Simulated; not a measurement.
**Single-point calculation of FeAgO2**

- system: FeAgO2 (R-3m, 4 atoms in the cell)
- method: DFT, PBE, plane waves, PAW, spin-orbit coupling

The structure derives from an entry of the Crystallography Open Database.

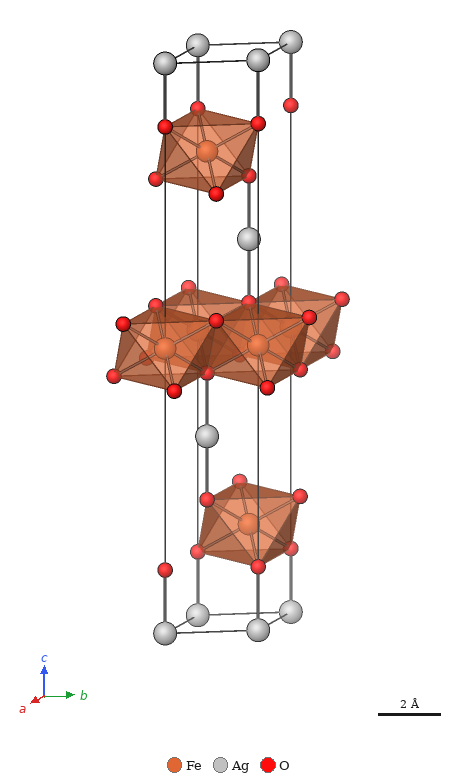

**Figure 1.** The input geometry (polyhedral view of the cell 3 times as large as that of the calculation, set on its symmetry axes, seen slightly off an axis; polyhedra are completed across the faces of the cell). An atom can appear more than once, as a periodic image.

Input:
```yaml
crystal:
  lattice:
    - [1.52720452169, 0.8817319417056, 6.2803659494]
    - [-1.52720452169, 0.8817319417056, 6.2803659494]
    - [0.0, -1.763463883411, 6.2803659494]
  atoms:
    - { symbol: Fe, position: [0.5, 0.5, 0.5], spin: 5.0, spin_axis: [0.0, 0.0, 1.0] }
    - { symbol: Ag, position: [0.0, 0.0, 0.0] }
    - { symbol: O, position: [0.1112186055, 0.1112186055, 0.1112186055] }
    - { symbol: O, position: [0.8887813945, 0.8887813945, 0.8887813945] }
  symmetry: { detect: false }
basis:
  ecutwfc: 420
  ecutrho_ratio: 4
kpoints:
  mp_grid: { grid: [12, 12, 12] }
hamiltonian:
  xc: pbe
scf:
  occupations: { method: gaussian, width: 0.05 }
  algorithm: direct_min
output:
  forces: true
  stress: true
magnetization:
  noncollinear: true
  spin_orbit: true
```

Run as:
```bash
dft run input.yaml --threads 4 --pin off --max-ram 7168MiB --backend cpu --events-out ev --progress --plain --runs-dir out
```

Output:
```
Warning: output.stress: scf.convergence.dr2_threshold = 1e-7 eV (the SCF's general default) is looser than the 4e-10 eV advised for a printed stress (1e-10 eV for each atom of the cell: 4). What an SCF threshold leaves in a stress goes as its square root, and in the free energy as the threshold itself, and one threshold admits the most on a small cell: of the crystals measured, under no hybrid functional and no lock of the moments, on runs that ended without the residual-converged pass, on stresses that held no estimate of that error, the worst erred by over 100 MPa in a component at 1e-7 eV an atom and by under 5 at 1e-10. Set scf.convergence.dr2_threshold to 4e-10 eV or tighter. The threshold is an SCF's pass mark: one that does not reach it within its budget of iterations ends unconverged, or closes short of it on a stop that the run arms, and scf.convergence.dr2_threshold's page says what that costs each kind of run
basis.fft_grid_basis auto: the FFT boxes are laid along the combinations [[1, 0, -1], [0, 1, -1], [0, 0, 1]] of the cell's own vectors, 3.054, 3.054 and 6.523 Å long. The dense box has 24×24×45 points. Along the cell's own vectors, as sized, it would have 45×45×45, 3.52 times as many. Of the 6 symmetry operations that the crystal satisfies within crystal.symmetry.tolerance (time reversal apart; of a slab, those that keep its plane) the dense box along the cell's own vectors carries 6, and the one as laid loses 4 of those. basis.fft_grid_basis: typed keeps the cell's own vectors: state it where this run's energies or levels are differenced outside the engine with another run's, or held beside a run that keeps those vectors.
Engine: dft, aarch64-unknown-linux-gnu
Pseudopotentials: kind: paw_fr
Pseudopotential: Fe, paw_fr, valence charge 16, recommended cutoff 420 eV (normal), Fe.paw#standard-fr
Pseudopotential: Ag, paw_fr, valence charge 19, recommended cutoff 420 eV (normal), Ag.paw#standard-fr
Pseudopotential: O, paw_fr, valence charge 6, recommended cutoff 420 eV (normal), O.paw#standard-fr
Functional definition: PBE
  parameter kappa = 0.804
  parameter beta = 0.06672455060314922
  exchange = pbe_x(kappa = kappa, mu = beta*pi^2/3)
  correlation = pbe_c(beta = beta)
Error: memory limit exceeded: the `scf loop` phase needs 26.72 GiB against the run's memory maximum of 7.00 GiB; largest carriers: free-energy minimisation 22.88 GiB, wavefunctions 2.96 GiB, unmodelled-tail allowance 0.36 GiB, non-local projections 0.25 GiB, plane-wave basis 0.11 GiB; non-local projections is the array of inner products of the pseudopotential's projectors with the orbitals, which an SCF loop keeps beside the orbitals for the next solve to start from, for a minimisation of the free energy, a PAW set's density build and a projected closing non-local energy to read, projectors by bands for every k-point of every spin channel, and up to twice that for orbitals of two components: no plan sheds it and a spill directory takes the orbitals, not it: fewer bands or k-points take less; wavefunction blocks cannot be spilled: direct minimisation (scf.algorithm: direct_min) keeps further sets of wavefunction blocks in memory
with nothing else changed it takes a maximum of at least 26.72 GiB, with nothing to spare, and 29.39 GiB leaves up to a tenth: --max-ram 29.39GiB where that set the maximum, else more of the term that did, and with no share typed, where 29.39 GiB is over 0.88 of the host's memory or its container's limit, a share of 0.88 or more that holds the maximum too (--max-ram-frac F), where one does; The budget is ten elevenths of this run's memory maximum, which was set by `override`, `--max-ram`. Only more of that lifts it, as far as the next of its terms, where there is one: `probe`, the memory found free on the host or within its container's limit (plus what this process already holds); `hard-limit-fraction`, `--max-ram-frac`'s share of the host's memory or its container's limit, at most the whole. Or run on fewer --threads (every phase holds memory for each worker), or reduce the deck (k-points, bands, cutoff, basis.xc_grid; a resume cannot: its deck is fixed); --dry-run prints the memory plan (there is none under scf.eigensolver.kind: dense, nor of a phonons: deck that is refused for the q-mesh of its integrals; under relax.cell it leaves out what runs after the relaxation; the manual's page Python interface lists what else it leaves out, under The engine at run.memory_plan())
```

Outcome:

| quantity | value |
| --- | --- |
| outcome | refused by the program |
| space group (tolerance 0.01 Å) | R-3m (166) |
| hardware | 4 threads of Arm Neoverse V2, 24 GiB of memory available, shared host |

What went wrong:

Settings chosen away from the usual ones: scf.algorithm = "direct_min", crystal.symmetry = {"detect": false}. The program refused the input: “memory limit exceeded: the `scf loop` phase needs 26.72 GiB against the run's memory maximum of 7.00 GiB; largest carriers: free-energy minimisation 22.88 GiB, wavefunctions 2.96 GiB, unmodelled-tail allowance 0.36 GiB, non-local projections 0.25 GiB, plane-wave basis 0.11 GiB …”

The run behind this (4 atoms in its input) lasted 0.37 s of wall time on 4 threads of Arm Neoverse V2. The machine was shared, so the time is rough. The program was a development build.
